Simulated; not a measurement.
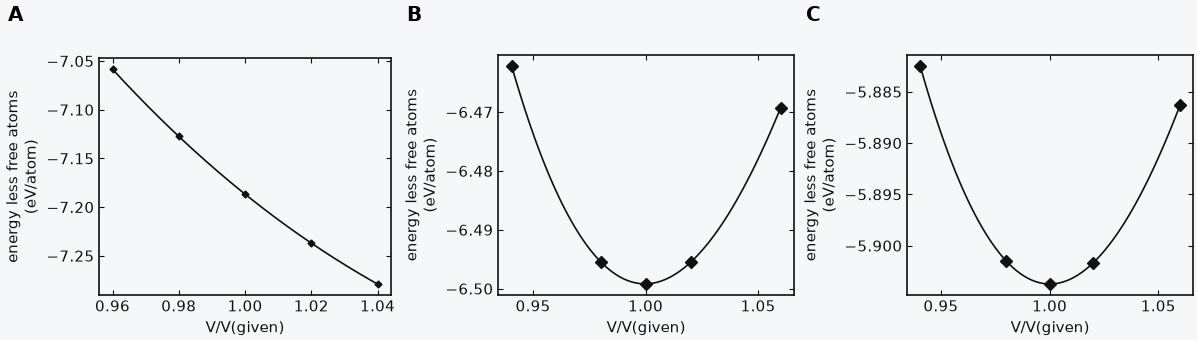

Each panel shows the energy less free atoms against V/V(given) for one of these solids: Rh, Pm-3m (No. 221), 16.3 Å³/atom; YbN, F-43m (No. 216), 17.4 Å³/atom; ZrB, Fm-3m (No. 225), 12.6 Å³/atom.

Computed with an electronic-structure code: periodic Kohn-Sham DFT of a crystal at fixed atoms, scaled to the stated factor times the given cell; pressure positive in compression, energy less spherical unpolarised free atoms. Level: PBE.

Which panel belongs to which solid?

Answer. A is ZrB (energy less free atoms from −7.2791 eV/atom to −7.0584 eV/atom); B is Rh (energy less free atoms from −6.4992 eV/atom to −6.4622 eV/atom, V0 16.31 Å³/atom, B0 182 GPa); C is YbN (energy less free atoms from −5.9037 eV/atom to −5.8825 eV/atom, V0 17.37 Å³/atom, B0 99.1 GPa).

For YbN, limits of the calculation: no spin-orbit coupling on heavy atoms; open f shell, the state may not be the lowest.

For ZrB, limits of the calculation: the volumes run don't bracket the minimum of the energy, so any equilibrium value is extrapolated.

Time and hardware: 15 timed runs behind this needed 7.9 to 38 s of wall time each (median 16 s), on one thread (processor not recorded). The program was a development build.
